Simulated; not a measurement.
Input

```
crystal:
  lattice:
    - [2.8107494552, 0.0, 0.0]
    - [0.0, 2.8107494552, 0.0]
    - [0.0, 0.0, 3.685]
  atoms:
    - { symbol: Cu, position: [0.5, 0.5, 0.5] }
    - { symbol: Au, position: [0.0, 0.0, 0.0] }
basis:
  ecutwfc: 420
  fft_grid_basis: typed
kpoints:
  mp_grid: { grid: [12, 12, 10] }
hamiltonian:
  xc: pbe
scf:
  occupations: { method: gaussian, width: 0.05 }
output:
  forces: true
  stress: true
  eigenvalues: true
  bader: true
  write_density: true
  volumetric_format: npy
  elf: true
```

Launched as:

```sh
dft run input.yaml --threads 1 --pin off --max-ram 2560MiB --backend cpu --events-out ev --progress --plain --runs-dir out
```

The picture shows the conventional cell (a = 2.81 Å, b = 2.81 Å, c = 3.69 Å, α = 90.00°, β = 90.00°, γ = 90.00°).

Space group P4/mmm; the calculation finds a residual pressure of about 5 GPa at this fixed cell.

These are results of DFT PBE, scalar-relativistic, plane waves, PAW, not measurements.

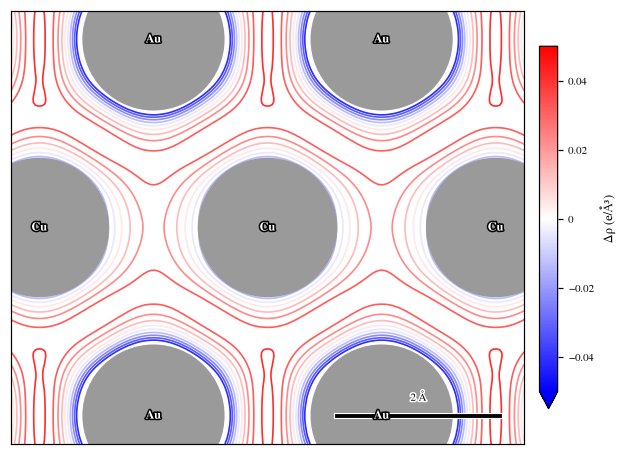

CuAu. Density of the crystal less the sum of free-atom densities: a map on the (101̄) plane of the conventional cell, with grey discs over the atomic cores. Cores are masked to 0.9 Å (Cu) and 0.9 Å (Au).

The plotted fields are those of the smooth pseudo-waves, so they aren't physical inside the PAW spheres.

Read the map: where is density gained and where lost?

Answer. Au–Cu (2.71 Å): Δρ is +0.04 e/Å³ at the midpoint.
- Cu–Cu (2.81 Å): Δρ is +0.03 e/Å³ at the midpoint.
- Au–Au (2.81 Å): Δρ is +0.04 e/Å³ at the midpoint.
- Over the whole cell, outside the masked cores, the largest gain, 0.04 e/Å³, lies 1.5 Å from a gold nucleus and 2.0 Å from a copper one, and the largest loss lies at the edge of the masked core of Au.
- In all about 0.25 e an atom is rearranged against the free atoms.
- Bader charges: Cu +0.32 and Au −0.32 e. Among metals such charges hang on how the charge between the atoms is shared out.

Does the calculation give a gap?

Answer. It is metallic at this level of theory.

Run time: the run behind this (2 atoms in its input) took 15 s of wall time on one thread of Intel Xeon 6975P-C (Granite Rapids), with a peak memory of 0.44 GiB. The host was shared, and the program was a development build.
